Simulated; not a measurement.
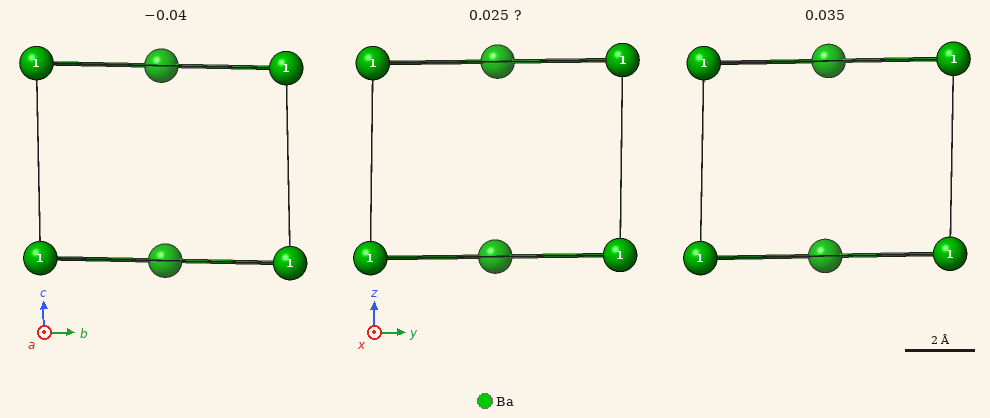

A crystal of Ba (Cmmm): the cell is strained in shear in the yz plane, with the atoms kept at their fractional coordinates. x, y and z are the Cartesian axes of the input. Style: ball-and-stick. Shown: the conventional cell (2 times the calculation's cell), along the a axis. Lengths and directions refer to the drawn axes.

These are results of an electronic-structure code, DFT LDA, scalar-relativistic, plane waves, PAW, not measurements. (plane-wave cutoff 420 eV; k-point mesh 14 × 14 × 8; occupations gaussian; smearing width 0.15 eV; no spin polarisation). Energies (free energies at the smearing named) are counted from the cell as listed in its source, which wasn't relaxed.

| engineering shear strain | E − E(ref) (meV/atom) |
| --- | --- |
| −0.040 | −0.77 |
| −0.020 | −0.19 |
| 0.000 | 0.00 |
| 0.005 | −0.01 |
| 0.010 | −0.05 |
| 0.015 | −0.11 |
| 0.025 | ? |
| 0.030 | −0.43 |
| 0.035 | −0.59 |

Question: Estimate the missing energy from the other rows, and compare with the calculation.

Answer: A straight line between the two neighbours gives −0.32 meV/atom. A cubic through the four nearest rows (0.010, 0.015, 0.030, 0.035) gives, with Lagrange weights, (−0.2000)(−0.05) + (0.5000)(−0.11) + (1.0000)(−0.43) + (−0.3000)(−0.59) = −0.30 meV/atom. The calculation gives −0.30 meV/atom, so the cubic is right to the digits shown and the straight line 0.02 meV/atom too low.

The whole profile:

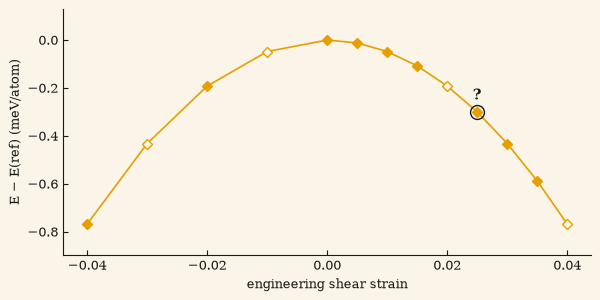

Run times: 8 of the runs behind this (LDA single point) took 6.5 to 10 s of wall time each (median 9.4 s), on one thread (processor not recorded). The program was a development build.
